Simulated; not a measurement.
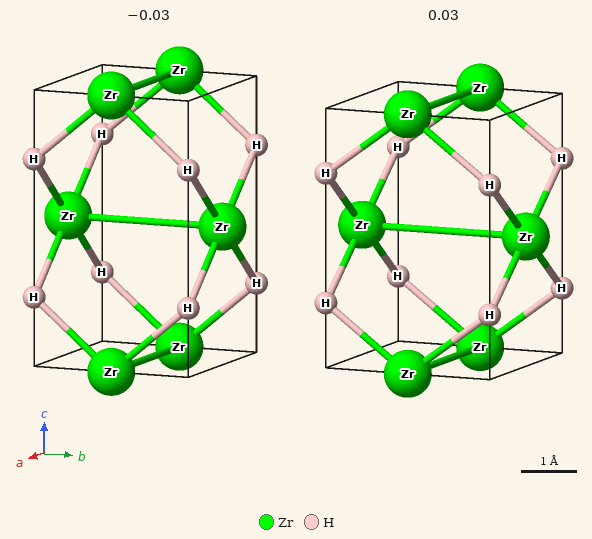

A crystal of ZrH (set up in P4_2/mmc), under biaxial strain in the a–b plane (c relaxed, atoms fixed by symmetry), with energies (extrapolated to zero smearing) counted from the relaxed crystal, which is the row at zero. The picture shows the first and the last member. A ball-and-stick model of the cell of the calculation, seen slightly off an axis.

Computed with an electronic-structure code: DFT PBEsol, scalar-relativistic, plane waves, PAW. (plane-wave cutoff 420 eV; k-point mesh 16 × 16 × 10; occupations gaussian; smearing width 0.1 eV; no spin polarisation; force threshold 0.008 eV/Å)

| strain | energy (meV/atom) | a (Å) | c (Å) |
| --- | --- | --- | --- |
| −0.03 | 12.10 | 3.095 | 5.141 |
| −0.02 | 5.42 | 3.126 | 5.091 |
| −0.01 | ? | ? | ? |
| 0.0 | 0.00 | 3.190 | 4.991 |
| 0.01 | 1.15 | 3.222 | 4.940 |
| 0.02 | 4.49 | 3.254 | 4.885 |
| 0.03 | 9.63 | 3.286 | 4.827 |

Question: Fill in the missing row.

Answer: A parabola through three neighbouring rows (−0.03, −0.02, 0.0) gives, with Lagrange weights, (−0.3333)(12.10) + (1.0000)(5.42) + (0.3333)(0.00) = 1.39 meV/atom. The calculation gives 1.39 meV/atom (a = 3.158 Å, c = 5.042 Å). The estimate is right to the digits shown. From the first member to the last: Zr–Zr 3.095 → 3.286 Å, H–Zr 2.011 → 2.039 Å, Zr–Zr 3.376 → 3.350 Å.

The whole series:

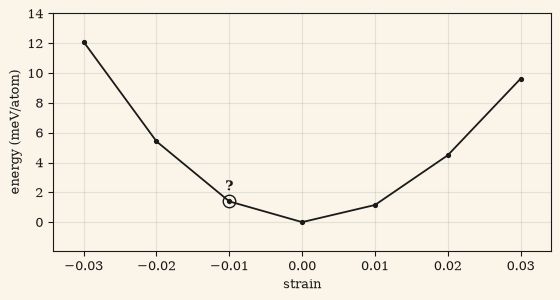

Whether another phase lies lower wasn't checked.

Wall-clock times with 4 atoms in the input, where recorded: PBEsol single point, 11 s on one thread of Arm Neoverse V1; PBEsol cell relaxation (6 runs), 40 to 55 s each on one thread of Arm Neoverse V2. Launch command: `dft run input.yaml --threads 1 --pin off --max-ram 2560MiB --backend cpu --events-out ev --progress --plain --runs-dir out`. The times give a sense of scale, and aren't a controlled comparison. The hosts were shared, so the times are rough. The program was a development build.
